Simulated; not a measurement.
## Single-point calculation of W16CSe31 (part 1 of 2)

W16CSe31 (defect cell, 48 atoms in the cell), computed with DFT PBE, scalar-relativistic, plane waves, PAW, spin-polarised.

The structure derives from a Materials Project entry. Figures and captions count atoms from 1; the log counts them from 0 in places.

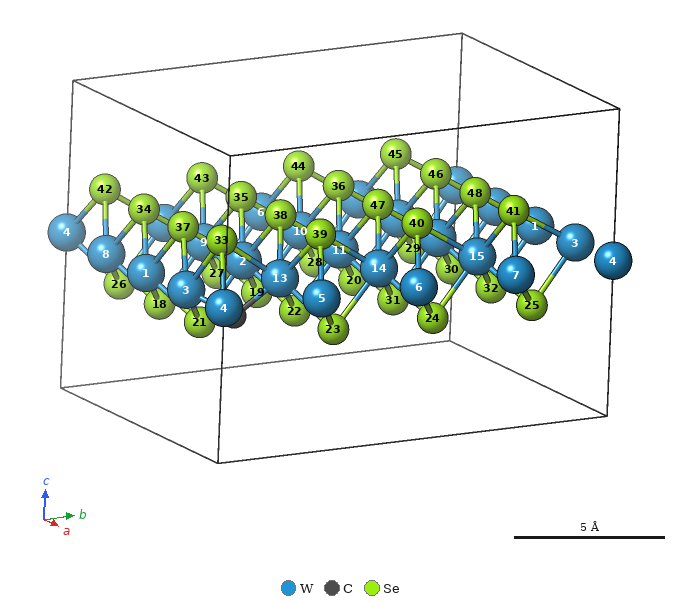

Figure 1. The structure (ball-and-stick view of the cell of the calculation, with the vacuum cut short, seen slightly off an axis; atoms are numbered from 1 in the order of the input). An atom can appear more than once, as a periodic image.

## The input
```yaml
crystal:
  lattice:
    - [-6.635875, 11.493672, 1.0e-06]
    - [6.635876, 11.493672, 2.0e-06]
    - [1.658969, 2.873418, -16.658142]
  atoms:
    - { symbol: W, position: [0.5008903564, 0.0011477329, -0.0020204588] }
    - { symbol: W, position: [0.4994780147, 0.2503265323, -0.0008992908] }
    - { symbol: W, position: [0.7531534528, 0.0021041416, 0.0026798046], spin: 0.2 }
    - { symbol: W, position: [-0.0058924396, 0.0021206033, 0.0026733744], spin: 0.2 }
    - { symbol: W, position: [0.0004787477, 0.2503201356, -0.0008955817] }
    - { symbol: W, position: [0.0006500119, 0.5000414825, -0.0021111806] }
    - { symbol: W, position: [0.0004758217, 0.7493338725, -0.0008923886] }
    - { symbol: W, position: [0.2485139517, 0.0011463225, -0.0020203482] }
    - { symbol: W, position: [0.2498788593, 0.2508189635, -0.0021090853] }
    - { symbol: W, position: [0.249883684, 0.5000424808, -0.0021134109] }
    - { symbol: W, position: [0.5009025172, 0.4986481825, -0.0020333438] }
    - { symbol: W, position: [0.5001359001, 0.7504757123, -0.0028171476] }
    - { symbol: W, position: [0.7531792748, 0.2430380648, 0.0026510905], spin: 0.2 }
    - { symbol: W, position: [0.7510114553, 0.4986542533, -0.0020312673] }
    - { symbol: W, position: [0.751024979, 0.7510247771, -0.0020214639] }
    - { symbol: W, position: [0.2484967759, 0.7510386148, -0.0020237034] }
    - { symbol: C, position: [0.8334846797, 0.0951503395, 0.9515506097], spin: 0.2 }
    - { symbol: Se, position: [0.3333914097, 0.1088579202, 0.897633548] }
    - { symbol: Se, position: [0.3339850916, 0.3585040934, 0.8973793696] }
    - { symbol: Se, position: [0.3333921174, 0.6086222196, 0.8976290181] }
    - { symbol: Se, position: [0.588335113, 0.1086963704, 0.8993572951] }
    - { symbol: Se, position: [0.5883388812, 0.352960862, 0.8993412617] }
    - { symbol: Se, position: [0.8339241032, 0.3529635439, 0.899346142] }
    - { symbol: Se, position: [0.8336308963, 0.6086213114, 0.8976273876] }
    - { symbol: Se, position: [0.8339156602, 0.863124751, 0.8993565724] }
    - { symbol: Se, position: [0.0781800582, 0.1087000661, 0.899355441] }
    - { symbol: Se, position: [0.0832147378, 0.3585010711, 0.8973816597] }
    - { symbol: Se, position: [0.083212389, 0.6092770515, 0.8973815006] }
    - { symbol: Se, position: [0.0781667482, 0.8631371211, 0.8993512075] }
    - { symbol: Se, position: [0.3321696862, 0.8594714107, 0.897129202] }
    - { symbol: Se, position: [0.5841137174, 0.6075473784, 0.8971217544] }
    - { symbol: Se, position: [0.5841259059, 0.8594663527, 0.8971309015] }
    - { symbol: Se, position: [0.833484143, 0.0551681701, 0.1116695538] }
    - { symbol: Se, position: [0.3334983468, 0.0586124394, 0.0977558757] }
    - { symbol: Se, position: [0.332436047, 0.3088412607, 0.0991544272] }
    - { symbol: Se, position: [0.3335111936, 0.5586886509, 0.0977470617] }
    - { symbol: Se, position: [0.5815796484, 0.0589160502, 0.1001190912] }
    - { symbol: Se, position: [0.5816120936, 0.3091161663, 0.1001011929] }
    - { symbol: Se, position: [0.8343026491, 0.3091168694, 0.1001030723] }
    - { symbol: Se, position: [0.8334159236, 0.5586847606, 0.0977532761] }
    - { symbol: Se, position: [0.8343282613, 0.8061728144, 0.1001229637] }
    - { symbol: Se, position: [0.084522859, 0.0589076392, 0.1001210596] }
    - { symbol: Se, position: [0.0839865444, 0.3088359197, 0.0991579352] }
    - { symbol: Se, position: [0.0839969932, 0.5572712825, 0.099151618] }
    - { symbol: Se, position: [0.0845153328, 0.806191929, 0.1001217309] }
    - { symbol: Se, position: [0.3335650609, 0.8086217226, 0.0977249052] }
    - { symbol: Se, position: [0.583422632, 0.5587755165, 0.097716826] }
    - { symbol: Se, position: [0.5834296795, 0.808621236, 0.0977232478] }
magnetization:
  spin_polarized: true
basis:
  ecutwfc: 420
  fft_grid_basis: typed
kpoints:
  mp_grid: { grid: [1, 1, 1] }
hamiltonian:
  xc: pbe
  pseudopotentials: { kind: paw }
scf:
  occupations: { method: gaussian, width: 0.05 }
output:
  forces: true
  stress: false
  eigenvalues: true
  bader: true
  write_density: true
  volumetric_format: npy
  populations: true
```

Command:
```bash
dft run input.yaml --threads 8 --pin off --max-ram 16384MiB --backend cpu --events-out ev --progress --plain --runs-dir out
```

## Output
```
Engine: dft, x86_64-unknown-linux-gnu
Pseudopotentials: kind: paw
Pseudopotential: W, paw, valence charge 14, recommended cutoff 420 eV (normal), W.paw
Pseudopotential: C, paw, valence charge 4, recommended cutoff 420 eV (normal), C.paw
Pseudopotential: Se, paw, valence charge 16, recommended cutoff 420 eV (normal), Se.paw
Functional definition: PBE
  parameter kappa = 0.804
  parameter beta = 0.06672455060314922
  exchange = pbe_x(kappa = kappa, mu = beta*pi^2/3)
  correlation = pbe_c(beta = beta)
Crystal: 48 atoms, lattice volume = 2541.052 Å³
Basis set: ecut = 420 eV, 49711 PW (Γ), exchange–correlation on 180×180×240 points (8 copies of the dense FFT grid, shifted against one another)
Bands: 435, of which v1, the nominal top of the filled ones, is band 362 counted from 1 (361 counted from 0)
Symmetry: 1 space group operations
Space group: P1 (ITA 1), of the structure as read, at distance tolerance 1.4e-4 Å
Magnetic group: BNS 1.1 (UNI 1), of the structure as read, at distance tolerance 1.4e-4 Å
k-points: 1
Non-local potential: W, projectors of the file, l = 0: 3, l = 1: 2, l = 2: 2, l = 3: 1
Non-local potential: C, projectors of the file, l = 0: 2, l = 1: 2, l = 2: 1
Non-local potential: Se, projectors of the file, l = 0: 2, l = 1: 2, l = 2: 3, l = 3: 1
PAW form: soft (Blöchl's): semilocal exchange-correlation on the pseudo side does not see the compensation charge
PAW one-centre angular grid: W, 590 points (default); XC on 64 Gauss nodes
PAW one-centre angular grid: C, 110 points (default); XC on 64 Gauss nodes
PAW one-centre angular grid: Se, 590 points (default); XC on 64 Gauss nodes
Initial density: superposition of atomic densities (neutral atoms: chi_scale 0, normalization atom)
Starting moments: Σ|m| = 0.8 μB on 4 of 48 sites
Initial wavefunctions: pseudopotential atomic-orbital guess
Functional: x = pbe(κ = 0.804, μ = 0.2195149727645171), c = pbe(β = 0.06672455060314922)
iter 1 solved again at ethr=2.46e-3 eV; its pass at ethr=3.10e-3 eV (dr2=1.78e1 eV) is discarded
SCF iter   1: F=—  HF=-335974.656755 eV  |F-HF|=—  |Δ(HF+E_count)|=         —  Δρ=1.13e-2 (↑1.11e-2 ↓1.13e-2)  dr2=1.78e1  dr2_m=3.25e-2  M=0.000 μB ∫|m|=0.132 μB  β_m=0.30  ethr=2.46e-3  ⟨swp⟩=1.0  Hψ=4543  notcnv=0
Mixer restart at iter 1: flushing history
preconditioner: auto → Resta (q_TF=auto, 2.213 Å⁻¹)  ε∞=3.0  [insulator: Δε(μ)=1.177 eV  Ē_g=8.714 eV  σ=0.050 eV  W_gap=1.00  n_scr=456 (ndim 8)  ℏωp=12.5 eV  f_vac=0.595  D(μ)=0.00/eV (n_scr^D=0)  ε∞_Penn≈3.0  vacuum switching on, ρ_ref=5.5e-3 e/Å³]
spin=Collinear: Resta preconditioning applied to the charge; magnetization (m = ρ↑ − ρ↓) channel mixes plain (no charge-response kernel on spin).
SCF iter   2: F=—  HF=-335974.032239 eV  |F-HF|=—  |Δ(HF+E_count)|=   6.25e-1  Δρ=7.86e-3 (↑7.76e-3 ↓7.86e-3)  dr2=8.13e0  dr2_m=1.64e-2  M=0.000 μB ∫|m|=0.107 μB  β_m=0.60  ethr=2.46e-3  ⟨swp⟩=3.0  Hψ=1244  notcnv=0
SCF iter   3: F=—  HF=-335974.265364 eV  |F-HF|=—  |Δ(HF+E_count)|=   2.33e-1  Δρ=2.17e-3 (↑2.17e-3 ↓2.17e-3)  dr2=1.49e0  dr2_m=2.87e-4  M=0.000 μB ∫|m|=0.083 μB  β_m=0.55  ethr=1.12e-3  ⟨swp⟩=3.0  Hψ=1354  notcnv=0  defer=138
SCF iter   4: F=—  HF=-335974.169282 eV  |F-HF|=—  |Δ(HF+E_count)|=   9.61e-2  Δρ=1.32e-3 (↑1.32e-3 ↓1.30e-3)  dr2=5.32e-1  dr2_m=1.82e-4  M=0.000 μB ∫|m|=0.042 μB  β_m=0.53  ethr=2.06e-4  ⟨swp⟩=3.5  Hψ=1104  notcnv=0  defer=138
SCF iter   5: F=—  HF=-335974.145203 eV  |F-HF|=—  |Δ(HF+E_count)|=   2.41e-2  Δρ=5.30e-4 (↑5.23e-4 ↓5.30e-4)  dr2=7.14e-2  dr2_m=4.48e-5  M=0.000 μB ∫|m|=0.018 μB  β_m=0.50  ethr=7.35e-5  ⟨swp⟩=3.0  Hψ=1156  notcnv=0  defer=138
SCF iter   6: F=—  HF=-335974.142834 eV  |F-HF|=—  |Δ(HF+E_count)|=   2.37e-3  Δρ=2.04e-4 (↑2.02e-4 ↓2.04e-4)  dr2=1.02e-2  dr2_m=8.19e-6  M=0.000 μB ∫|m|=0.010 μB  β_m=0.50  ethr=9.87e-6  ⟨swp⟩=2.0  Hψ=1156  notcnv=0  defer=138
SCF iter   7: F=—  HF=-335974.143277 eV  |F-HF|=—  |Δ(HF+E_count)|=   4.43e-4  Δρ=1.25e-4 (↑1.25e-4 ↓1.23e-4)  dr2=3.67e-3  dr2_m=1.76e-6  M=0.000 μB ∫|m|=0.006 μB  β_m=0.51  ethr=1.41e-6  ⟨swp⟩=2.0  Hψ=1240  notcnv=0  defer=132
SCF iter   8: F=—  HF=-335974.143540 eV  |F-HF|=—  |Δ(HF+E_count)|=   2.63e-4  Δρ=5.52e-5 (↑5.52e-5 ↓5.36e-5)  dr2=5.70e-4  dr2_m=3.77e-7  M=0.000 μB ∫|m|=0.003 μB  β_m=0.53  ethr=5.06e-7  ⟨swp⟩=2.0  Hψ=1084  notcnv=0  defer=132
SCF iter   9: F=—  HF=-335974.143671 eV  |F-HF|=—  |Δ(HF+E_count)|=   1.31e-4  Δρ=2.65e-5 (↑2.65e-5 ↓2.61e-5)  dr2=2.41e-4  dr2_m=4.22e-8  M=0.000 μB ∫|m|=0.001 μB  β_m=0.46  ethr=7.88e-8  ⟨swp⟩=2.0  Hψ=1154  notcnv=0  defer=132
SCF iter  10: F=—  HF=-335974.143662 eV  |F-HF|=—  |Δ(HF+E_count)|=   8.91e-6  Δρ=9.81e-6 (↑9.78e-6 ↓9.81e-6)  dr2=1.27e-5  dr2_m=9.92e-9  M=0.000 μB ∫|m|=0.001 μB  β_m=0.50  ethr=3.32e-8  ⟨swp⟩=2.0  Hψ=1156  notcnv=0  defer=132
SCF iter  11: F=—  HF=-335974.143665 eV  |F-HF|=—  |Δ(HF+E_count)|=   3.48e-6  Δρ=5.23e-6 (↑5.23e-6 ↓5.08e-6)  dr2=4.68e-6  dr2_m=3.38e-9  M=0.000 μB ∫|m|=0.000 μB  β_m=0.59  ethr=1.75e-9  ⟨swp⟩=2.0  Hψ=1094  notcnv=0  defer=132
SCF iter  12: F=—  HF=-335974.143668 eV  |F-HF|=—  |Δ(HF+E_count)|=   2.36e-6  Δρ=4.58e-6 (↑4.41e-6 ↓4.58e-6)  dr2=6.40e-6  dr2_m=9.61e-10  M=0.000 μB ∫|m|=0.000 μB  β_m=0.59  ethr=6.47e-10  ⟨swp⟩=2.0  Hψ=1092  notcnv=0  defer=132
SCF iter  13: F=—  HF=-335974.143668 eV  |F-HF|=—  |Δ(HF+E_count)|=   8.78e-8  Δρ=1.34e-6 (↑1.34e-6 ↓1.34e-6)  dr2=7.07e-7  dr2_m=2.12e-10  M=0.000 μB ∫|m|=0.000 μB  β_m=0.52  ethr=6.47e-10  ⟨swp⟩=2.0  Hψ=1030  notcnv=0  defer=132
SCF iter  14: F=—  HF=-335974.143668 eV  |F-HF|=—  |Δ(HF+E_count)|=   8.94e-8  Δρ=1.20e-6 (↑1.17e-6 ↓1.20e-6)  dr2=5.13e-7  dr2_m=7.95e-11  M=0.000 μB ∫|m|=0.000 μB  β_m=0.41  ethr=9.76e-11  ⟨swp⟩=2.0  Hψ=1156  notcnv=0  defer=132
SCF iter  15: F=-335974.143668 eV  HF=-335974.143668 eV  |F-HF|=1.40e-9  |Δ(HF+E_count)|=   1.12e-8  Δρ=3.98e-7 (↑3.86e-7 ↓3.98e-7)  dr2=3.89e-8  dr2_m=4.09e-11  M=0.000 μB ∫|m|=0.000 μB  ethr=1.38e-11  ⟨swp⟩=13.0  Hψ=4235  notcnv=0
SCF 1 converged in 15 iterations: F = -335974.143668 eV  dr2 = 3.89e-8
  greatest PAW one-centre occupation: 1.000 electrons in one spin orbital (limit 2), on the Se atom at site 32 (counted from 0), in its partial waves of l = 2
```

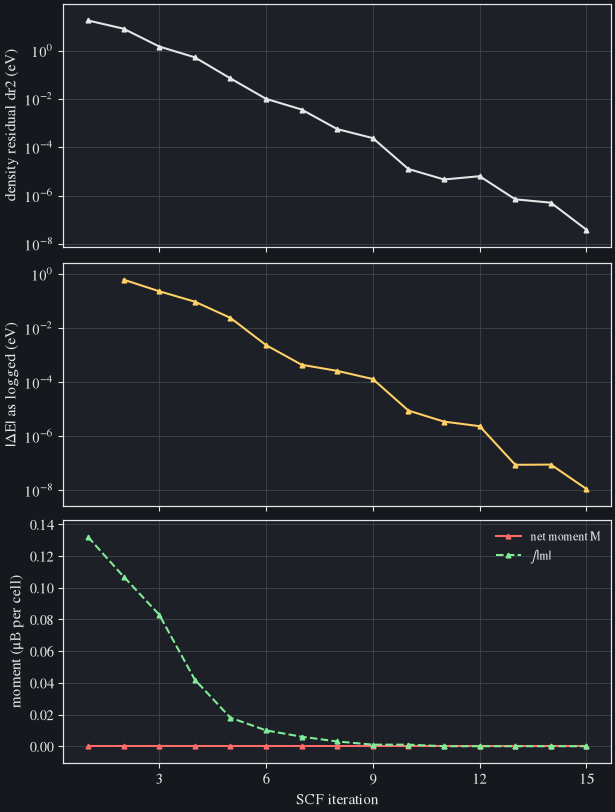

Figure 2. Convergence of the self-consistent field: density residual dr2, size of the energy change and magnetic moment against the SCF iteration. The residual falls almost steadily, with no more than small rises. The net moment stays at 0.0 μB per cell, and ∫|m| falls to zero.

```
iteration 15: the least curvature of the free energy that was read at this close is 0.517 (0.630 in the run's own bands): not negative
WARN: the starting moments were not kept: the SCF closed with an absolute magnetisation of 5.3e-5 μB, where they sum to 0.8 μB in size (4 sites). That is at most 0.1 of that sum. Measured as dr2_m measures the in/out step, that magnetisation stands 2.5e-11 eV from none, at or under the dr2_threshold of 1.0e-7 eV: it is no larger than a step whose dr2_m would equal this threshold. The system may hold no moment; this SCF shows only that its start led to no more than that. To try another start: raise the starting moments (crystal.atoms[].spin, magnetization.per_species, magnetization.initial_magnetization, or on a non-collinear deck that types none of these the spinor_matrix: blocks that start its atoms; where the total moment is fixed, keep their sum and leave initial_magnetization as it is; typed ones take the place of any that the run laid by itself, positive ones on a crystal's lanthanoids without a Hubbard term where scf.initial_density.shell_occupations: [] is typed) or, if the notice of its spin-set hold's release reads "site moments contracting" or "site moments show no strong build", lengthen the hold (scf.mixing.spin_hold: { on: { confirm: 4 } }). Each may lead to a state that holds a moment. A second SCF, from the converged charge density, with the starting moments and any scf.initial_density.shell_occupations laid on it anew, would have followed, and was not run: the deck does not ask for one (magnetization.retry_lost_moments is false, the default). To let it run, set magnetization.retry_lost_moments: true and run the deck again, where that key's refused combinations let it; where memory then withholds it, that run's warning says so.
SCF converged after 15 iterations
Magnetization: 0.0000 μB (362.0000 up, 362.0000 down)
Absolute magnetization: 0.0001 μB (∫|ρ↑−ρ↓|, with the PAW one-centre terms)
Spin contamination: 0.0000 ħ² per cell (⟨S²⟩ above its minimum at these occupations)
Per-site moments (μB) at R_I (Å): [(-1.7840048351243348e-6, 1.0474582190620965), (-1.4745085029660122e-6, 1.0461024818235896), (1.3562918710233685e-7, 0.8385530553429845), (1.3525417856026405e-7, 0.8386540934955343), (-1.4964198787578835e-6, 1.0460968978092966), (1.6845419695202745e-6, 1.048595650639217), (-1.437198922340869e-6, 1.0461157387114701), (-1.7633595032899318e-6, 1.0474617282619978), (1.7394283873268581e-6, 1.0486202186809601), (1.764912790959202e-6, 1.0485945032549047), (-1.7600153713159535e-6, 1.047455409076423), (2.3835211436440833e-6, 1.0492285608098422), (1.3414425701844665e-7, 0.8387619649179547), (-1.7038663680010786e-6, 1.047473554768825), (-1.758402282275546e-6, 1.0474629318199342), (-1.784372979721789e-6, 1.0474463068725541), (1.0624174465683915e-6, 0.8385530553429845), (1.5143865989475157e-7, 1.0496176985085957), (-1.7271530305592179e-7, 1.0494673782531216), (1.4993991859961727e-7, 1.049612942378429), (3.4562815562846227e-7, 1.0461024818235896), (3.454231411112546e-7, 1.046137957027299), (3.405689338161775e-7, 1.0461286385926325), (1.4940572979779077e-7, 1.0496136535259575), (3.4458240301690743e-7, 1.0461157387114701), (3.447173515069545e-7, 1.0460968978092966), (-1.597248946736581e-7, 1.0494729911760945), (-1.7136775970570908e-7, 1.0494796580310357), (3.429855149605357e-7, 1.0461238725780797), (1.4838417168831072e-7, 1.0518059127961825), (1.3764206501961406e-7, 1.051822570419528), (1.4654348722194755e-7, 1.0518191696141113), (3.2216182771594065e-7, 1.0681243405796168), (1.5531187789911254e-7, 1.0486202186809601), (-1.5439346955473948e-7, 1.0487591692960512), (1.5047824735778844e-7, 1.0485945032549047), (3.11884640709394e-7, 1.0474582190620965), (3.088061450610004e-7, 1.047455409076423), (3.0507623304679055e-7, 1.047473554768825), (1.4792709832993229e-7, 1.048595650639217), (3.079371152175343e-7, 1.0474629318199342), (3.1094365373238145e-7, 1.0474617282619978), (-1.5039171061479385e-7, 1.0487402198431262), (-1.6140588273942872e-7, 1.0487499605194615), (3.055883925273258e-7, 1.0474463068725541), (1.4672551054364717e-7, 1.0492797852005638), (1.3734914961163561e-7, 1.0492285608098422), (1.3990907930438815e-7, 1.0492848848451248)]
Free energy (F): -335974.143668 eV
Harris-Foulkes:  -335974.143668 eV  (|F-HF|=1.40e-9)
Internal energy: -335974.143668 eV  (E = F + TS)
E sigma→0 (E₀):  -335974.143668 eV
Fermi energy:    1.839577 eV
```

The run behind this (48 atoms in its input) took 1.7 min of wall time on 8 threads of AMD EPYC 9R45 (Zen 5), with a peak memory of 5.8 GiB. The host was shared, so the time is rough. The program was a development build.
